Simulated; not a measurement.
System: MoSe₂ (a slab or sheet, periodic in two directions).

The given structure:
```xyz
3
Lattice="3.2822 0.0000 0.0000 -1.6411 2.8425 0.0000 0.0000 0.0000 32.6832" Properties=species:S:1:pos:R:3 pbc="T T T"
Se    0.0000    1.8950   14.6663
Mo    0.0000    0.0000   16.3416
Se    0.0000    1.8950   18.0163
```

Computed with an electronic-structure code: a free-standing sheet under strain in its plane, atoms relaxed at each strain, energy counts from the given unstrained cell, the sheet is isolated along c, plane waves with PAW datasets, Γ-centred k mesh. Level: PBE with D3(BJ), no spin polarisation.

- wave cutoff: 420 eV
- k mesh: 12×12×1
- occupations: Gaussian
- smearing width: 0.02 eV
- boundary: isolated
- strain kind: along y

Describe the result: the energy change against strain. The strain takes the values −2, 0, 2, 5 %.

The energy rises on both sides of the starting structure, which is therefore the lowest of these points. The energy change is 14.20 meV/cell at strain −2 % and 75.70 meV/cell at 5 %; the lowest computed point is at strain 0 % (0.00 meV/cell), and no other minimum shows among the points.

| strain (%) | energy change (meV/cell) |
| --- | --- |
| −2 | 14.20 |
| 0 | 0.00 |
| 2 | 12.91 |
| 5 | 75.70 |

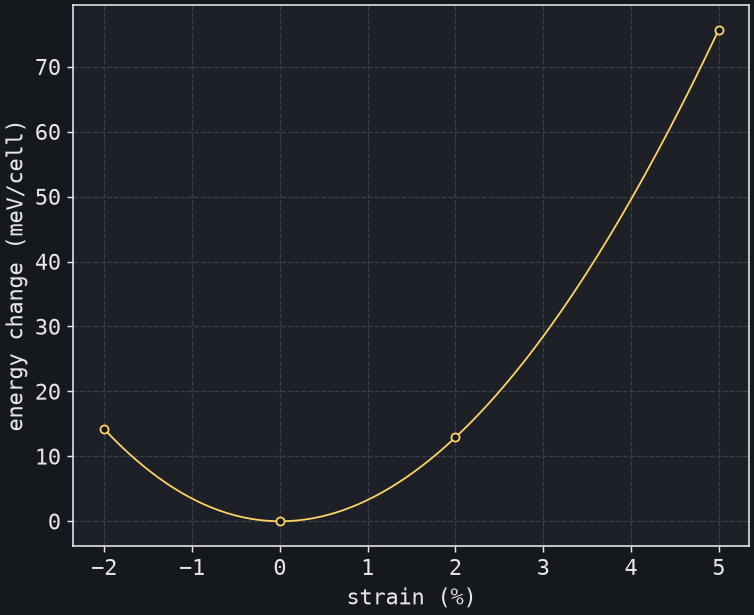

Limits of the calculation: structure snapped to symmetry; xc potential rough in thin density.

Wall-clock times with 3 atoms in the input: PBE+D3(BJ) cell relaxation, 6.3 s; PBE+D3(BJ) relaxation (3 runs), 9.1 to 12 s each. They ran on 4 threads of AMD EPYC 9R45 (Zen 5). Launch command: `dft run input.yaml --threads 4 --pin off --max-ram 10240MiB --backend cpu --events-out ev --progress --plain --runs-dir out`. Each time covers all that its run computed. The hosts were shared, and the program was a development build.
